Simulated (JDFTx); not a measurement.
# NiO (Fm-3m) in JDFTx: single point with PBEsol

Aim: the single point of NiO with PBEsol.

All numbers are computed with JDFTx 1.7.0 (patched build); they aren't measurements. Logs are shortened: lines on timing, memory, paths and dates and some standing lists are left out, and cuts for length are marked. The log counts tension as positive stress, the text compression.

### 1 The undisturbed crystal

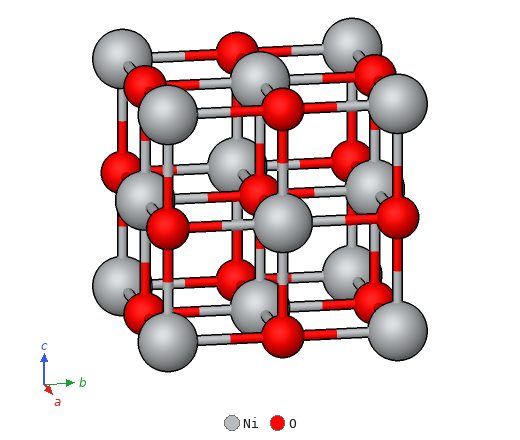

The structure, seen slightly off an axis (nickel light grey, oxygen red).

### 2 Single point, PBEsol, collinear spin, ferromagnetic start (atoms moved at random, drawn with an rms of 0.05 Å)

NiO.in reads:

```
lattice \
    0.0000000000     3.9417828252     3.9417828252 \
    3.9417828252     0.0000000000     3.9417828252 \
    3.9417828252     3.9417828252     0.0000000000
coords-type Lattice
ion Ni    -0.0003700000    -0.0167360000     0.0195200000 1
ion O      0.5030520000     0.4931530000     0.4960460000 1

ion-species pseudo/Ni.upf
ion-species pseudo/O.upf
elec-cutoff 49 392
elec-ex-corr gga-PBEsol
kpoint-folding 11 11 11
elec-smearing Fermi 0.0018374661
elec-n-bands 19
spintype z-spin
initial-magnetic-moments Ni 1
elec-initial-magnetization 1 no
electronic-SCF nIterations 100 energyDiffThreshold 1e-09
electronic-minimize nIterations 30 energyDiffThreshold 1e-7
converge-empty-states yes
forces-output-coords Cartesian

dump-name run.$VAR
dump End Ecomponents EigStats BandEigs Kpoints Forces Stress
```

Potentials or basis: PseudoDojo-SR-PBEsol-0.4.1-standard with smoothed tails.

Launch:

```console
jdftx -c 1 -i NiO.in -o NiO.out
```

Log:

```text
*************** JDFTx 1.7.0 (patched build) ***************

Input parsed successfully to the following command list (including defaults):
[... the input with its defaults ...]

---------- Setting up symmetries ----------

Found 48 point-group symmetries of the bravais lattice
Found 1 space-group symmetries with basis
Applied RMS atom displacement 0 bohrs to make symmetries exact.

---------- Initializing the Grid ----------
R =
[            0      3.94178      3.94178  ]
[      3.94178            0      3.94178  ]
[      3.94178      3.94178            0  ]
unit cell volume = 122.492
G =
[  -0.796998   0.796998   0.796998  ]
[   0.796998  -0.796998   0.796998  ]
[   0.796998   0.796998  -0.796998  ]
Minimum fftbox size, Smin = [  52  52  52  ]
Chosen fftbox size, S = [  54  54  54  ]

---------- Initializing tighter grid for wavefunction operations ----------
R =
[            0      3.94178      3.94178  ]
[      3.94178            0      3.94178  ]
[      3.94178      3.94178            0  ]
unit cell volume = 122.492
G =
[  -0.796998   0.796998   0.796998  ]
[   0.796998  -0.796998   0.796998  ]
[   0.796998   0.796998  -0.796998  ]
Minimum fftbox size, Smin = [  36  36  36  ]
Chosen fftbox size, S = [  36  36  36  ]

---------- Exchange Correlation functional ----------
Initalized PBEsol GGA exchange.
Initalized PBEsol GGA correlation.

---------- Setting up pseudopotentials ----------
Width of ionic core gaussian charges (only for fluid interactions / plotting) set to 0

Reading pseudopotential file 'pseudo/Ni.upf':
  'Ni' pseudopotential, 'PBESOL' functional
  Generated using ONCVPSP code by D. R. Hamann
  18 valence electrons, 4 orbitals, 6 projectors, 1001 radial grid points, with lMax = 2
    3S    l: 0   occupation:  2.0   eigenvalue: -4.070998
    3P    l: 1   occupation:  6.0   eigenvalue: -2.618562
    3D    l: 2   occupation:  8.0   eigenvalue: -0.327098
    4S    l: 0   occupation:  2.0   eigenvalue: -0.208097
  Core radius for overlap checks: 1.60 bohrs.

Reading pseudopotential file 'pseudo/O.upf':
  'O' pseudopotential, 'PBESOL' functional
  Generated using ONCVPSP code by D. R. Hamann
  6 valence electrons, 2 orbitals, 5 projectors, 936 radial grid points, with lMax = 2
    2S    l: 0   occupation:  2.0   eigenvalue: -0.874950
[... 21 lines left out ...]

---------- Allocating electronic variables ----------
Initializing wave functions:  linear combination of atomic orbitals
Note: number of bands (19) exceeds available atomic orbitals (14)
Ni (M=1) pseudo-atom majority spin occupations:   s ( 1 0.5 )  p ( 3 )  d ( 5 )
Ni (M=1) pseudo-atom minority spin occupations:   s ( 1 0 )  p ( 3 )  d ( 4.5 )
O pseudo-atom occupations:   s ( 2 )  p ( 4 )
	FillingsUpdate:  mu: +1.178580897  nElectrons: 24.000000  magneticMoment: [ Abs: 0.07005  Tot: +0.06800 ]
LCAOMinimize: Iter:   0  F: -172.6271546338478799  |grad|_K:  5.527e-03  alpha:  1.000e+00
	FillingsUpdate:  mu: +1.146151707  nElectrons: 24.000000  magneticMoment: [ Abs: 0.06212  Tot: +0.06207 ]
LCAOMinimize: Iter:   1  F: -177.2363349961579218  |grad|_K:  3.969e-03  alpha:  2.848e-01  linmin: -2.353e-01  cgtest:  6.531e-01
LCAOMinimize: 	Wrong curvature in test step, increasing alphaT to 8.544455e-01.
[... 44 lines of inner loops ...]
LCAOMinimize: Iter:  20  F: -179.9952230438914569  |grad|_K:  7.111e-07  alpha:  8.920e-01  linmin:  9.548e-05  cgtest:  4.758e-04
	FillingsUpdate:  mu: +0.554074857  nElectrons: 24.000000  magneticMoment: [ Abs: 1.64470  Tot: +1.64152 ]
LCAOMinimize: Iter:  21  F: -179.9952230824450794  |grad|_K:  2.501e-07  alpha:  3.172e-01  linmin:  2.323e-07  cgtest:  1.923e-03
LCAOMinimize: Converged (|Delta F|<1.000000e-06 for 2 iters).

-------- Electronic minimization -----------
Will mix electronic density at each iteration.
	FillingsUpdate:  mu: +0.554074857  nElectrons: 24.000000  magneticMoment: [ Abs: 1.64470  Tot: +1.64152 ]
	FillingsUpdate:  mu: +0.551720518  nElectrons: 24.000000  magneticMoment: [ Abs: 1.64470  Tot: +1.64152 ]
SCF: Cycle:  0   F: -180.018257641150342   dF: -2.303e-02   |Residual|: 9.253e-02   |deigs|: 7.472e-02
	FillingsUpdate:  mu: +0.532516807  nElectrons: 24.000000  magneticMoment: [ Abs: 1.61606  Tot: +1.60764 ]
SCF: Cycle:  1   F: -180.021577212366992   dF: -3.320e-03   |Residual|: 3.471e-02   |deigs|: 2.072e-02
	FillingsUpdate:  mu: +0.534883970  nElectrons: 24.000000  magneticMoment: [ Abs: 1.56492  Tot: +1.55736 ]
SCF: Cycle:  2   F: -180.022190597716190   dF: -6.134e-04   |Residual|: 2.235e-02   |deigs|: 5.073e-03
	FillingsUpdate:  mu: +0.534005566  nElectrons: 24.000000  magneticMoment: [ Abs: 1.57610  Tot: +1.56884 ]
SCF: Cycle:  3   F: -180.022458320453325   dF: -2.677e-04   |Residual|: 5.452e-03   |deigs|: 1.863e-03
	FillingsUpdate:  mu: +0.534580598  nElectrons: 24.000000  magneticMoment: [ Abs: 1.58588  Tot: +1.57765 ]
SCF: Cycle:  4   F: -180.022462880842767   dF: -4.560e-06   |Residual|: 1.783e-03   |deigs|: 4.861e-04
	FillingsUpdate:  mu: +0.534605535  nElectrons: 24.000000  magneticMoment: [ Abs: 1.58686  Tot: +1.57863 ]
SCF: Cycle:  5   F: -180.022463172433078   dF: -2.916e-07   |Residual|: 8.450e-04   |deigs|: 1.169e-04
	FillingsUpdate:  mu: +0.534574360  nElectrons: 24.000000  magneticMoment: [ Abs: 1.58832  Tot: +1.58034 ]
SCF: Cycle:  6   F: -180.022463322081080   dF: -1.496e-07   |Residual|: 3.110e-04   |deigs|: 9.950e-05
	FillingsUpdate:  mu: +0.534575344  nElectrons: 24.000000  magneticMoment: [ Abs: 1.58947  Tot: +1.58138 ]
SCF: Cycle:  7   F: -180.022463366292072   dF: -4.421e-08   |Residual|: 7.452e-05   |deigs|: 1.049e-04
	FillingsUpdate:  mu: +0.534586347  nElectrons: 24.000000  magneticMoment: [ Abs: 1.58973  Tot: +1.58158 ]
SCF: Cycle:  8   F: -180.022463374169206   dF: -7.877e-09   |Residual|: 4.774e-05   |deigs|: 1.025e-04
	FillingsUpdate:  mu: +0.534586714  nElectrons: 24.000000  magneticMoment: [ Abs: 1.58987  Tot: +1.58172 ]
SCF: Cycle:  9   F: -180.022463376324737   dF: -2.156e-09   |Residual|: 4.010e-05   |deigs|: 1.094e-04
	FillingsUpdate:  mu: +0.534586496  nElectrons: 24.000000  magneticMoment: [ Abs: 1.59015  Tot: +1.58199 ]
SCF: Cycle: 10   F: -180.022463376972780   dF: -6.480e-10   |Residual|: 1.901e-05   |deigs|: 1.144e-04
	FillingsUpdate:  mu: +0.534585045  nElectrons: 24.000000  magneticMoment: [ Abs: 1.59013  Tot: +1.58197 ]
SCF: Cycle: 11   F: -180.022463377472462   dF: -4.997e-10   |Residual|: 8.346e-06   |deigs|: 1.931e-04
SCF: Converged (|Delta E|<1.000000e-09 for 2 iters).

Setting wave functions to eigenvectors of Hamiltonian
Converging empty states (this may take a while): |deigs|: 2.032e-03

# Stress tensor in Cartesian coordinates [Eh/a0^3]:
[  0.000219264 -5.12288e-07  3.39732e-07  ]
[ -5.12288e-07  0.000207047  4.90313e-07  ]
[  3.39732e-07  4.90313e-07  0.000219689  ]

# Ionic positions in lattice coordinates:
ion Ni  -0.000370000000000  -0.016736000000000   0.019520000000000 1
ion O   0.503052000000000   0.493153000000000   0.496046000000000 1

# Forces in Cartesian coordinates:
force Ni  -0.001179157073755  -0.001802482821131   0.001161738856971 1
force O   0.001181837898000   0.001804241151099  -0.001155512728435 1

# Energy components:
   Eewald =     -119.5897664935771161
       EH =       54.0790551078249635
     Eloc =     -154.1107782847494434
      Enl =      -29.3685670154111627
      Exc =      -25.3465671129474188
 Exc_core =        4.0693417779942456
       KE =       90.2452829907883967
-------------------------------------
     Etot =     -180.0219990300776089
       TS =        0.0004643473948568
-------------------------------------
        F =     -180.0224633774724623

IonicMinimize: Iter:   0  F: -180.022463377472462  |grad|_K:  1.413e-03
IonicMinimize: None of the convergence criteria satisfied after 0 iterations.

#--- Lowdin population analysis ---
# oxidation-state Ni +1.037
# magnetic-moments Ni +1.275
# oxidation-state O -0.919
# magnetic-moments O +0.309

Dumping 'run.eigStats' ...
	eMin: -3.278993 at state 0 ( [ +0.000000 +0.000000 +0.000000 ] spin 1 )
	HOMO: +0.534583 at state 592 ( [ +0.454545 +0.363636 +0.272727 ] spin 1 )
	mu  : +0.534586
	LUMO: +0.534588 at state 60 ( [ +0.000000 +0.454545 -0.090909 ] spin 1 )
	eMax: +1.621962 at state 1096 ( [ +0.363636 +0.000000 -0.454545 ] spin -1 )
	HOMO-LUMO gap: +0.000005
	Optical gap  : +0.003101 at state 546 ( [ +0.454545 +0.000000 +0.090909 ] spin 1 )
Done!
```

It took 25 min on 1 thread of Intel Xeon 6975P-C (Granite Rapids), shared host; peak memory 2.1 GiB.

What came out:

```
Free energy            : -4898.6608 eV
Pressure               : -6.3 GPa
Largest force          : 0.126 eV/Å
Band gap on the k mesh : none (metal or under the smearing width)
Net moment             : 1.58 μB per cell
Absolute moment        : 1.59 μB per cell
Site moments           : Ni +1.27; O +0.31 μB
Loewdin charges        : Ni +1.04; O -0.92 e
```

Forces in eV/Å, atoms in the order of the input:
```
Ni  -0.061 -0.093  0.060
O    0.061  0.093 -0.059
```

Levels at points of the mesh, in eV from the Fermi level:
Spin up:
```
           k point  band 11  band 12  band 13  band 14  band 15  band 16
(0.00, 0.00, 0.00)    -2.48    -2.45    -2.38     1.50    17.61    18.76
```
Spin down:
```csv
k point,band 7,band 8,band 9,band 10,band 11,band 12,band 13,band 14,band 15,band 16
"(0.00, 0.00, 0.00)",-2.69,-2.69,-1.65,-1.63,-1.57,-0.74,-0.71,1.80,17.56,18.99
```

Caveat: the atomic charges don't sum to the cell's charge; a cell with one magnetic atom can't hold antiferromagnetic order, which such compounds often take; semilocal functionals often make such compounds metallic where correlation or magnetic order opens a gap, which also shifts bond lengths.
